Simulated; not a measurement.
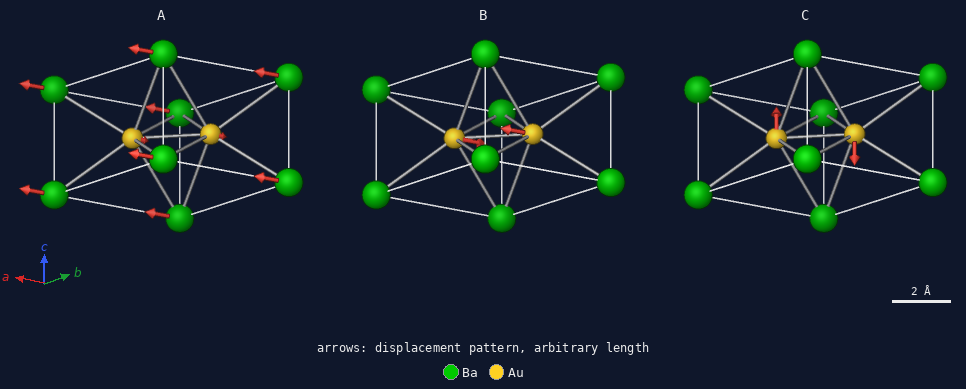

Three optical modes of crystalline BaAu2 at the zone centre, in no order (one member of each degenerate set). The red arrows are the displacements of the atoms (eigenvector over the root of the mass), of arbitrary overall length and sign. Style: ball-and-stick. Shown: the cell of the calculation, from a free direction.

Level of theory: DFT LDA, scalar-relativistic, plane waves, PAW. Settings: plane-wave cutoff 420 eV; k-point mesh 12 × 12 × 10; occupations fermi dirac; smearing width 0.15 eV; no spin polarisation.

The frequencies depend somewhat on the k-mesh and the smearing.

Question: Order them from the lowest to the highest frequency (imaginary ones first).

Answer: C (48 cm⁻¹), A (87 cm⁻¹), B (120 cm⁻¹). C, B₁g: The Ba atoms stay at rest; all motion is along c; atoms of one kind move against one another, with no net shift of their sublattice. A, E₁u: The Ba sublattice moves against the Au sublattice, along a; the kinetic energy is shared as Ba 74 %, Au 26 %. B, E₂g: The Ba atoms stay at rest; all motion is along a; atoms of one kind move against one another, with no net shift of their sublattice. The crystal is metallic in this run.

Run time: a run of the LDA phonon calculation behind this took 3.9 min of wall time on one thread of Arm Neoverse V2, with a peak memory of 1.7 GiB. Launch command: `dft run input.yaml --threads 1 --pin off --max-ram 3072MiB --backend cpu --events-out ev --progress --plain --runs-dir out`. The host was shared, and the program was a development build.
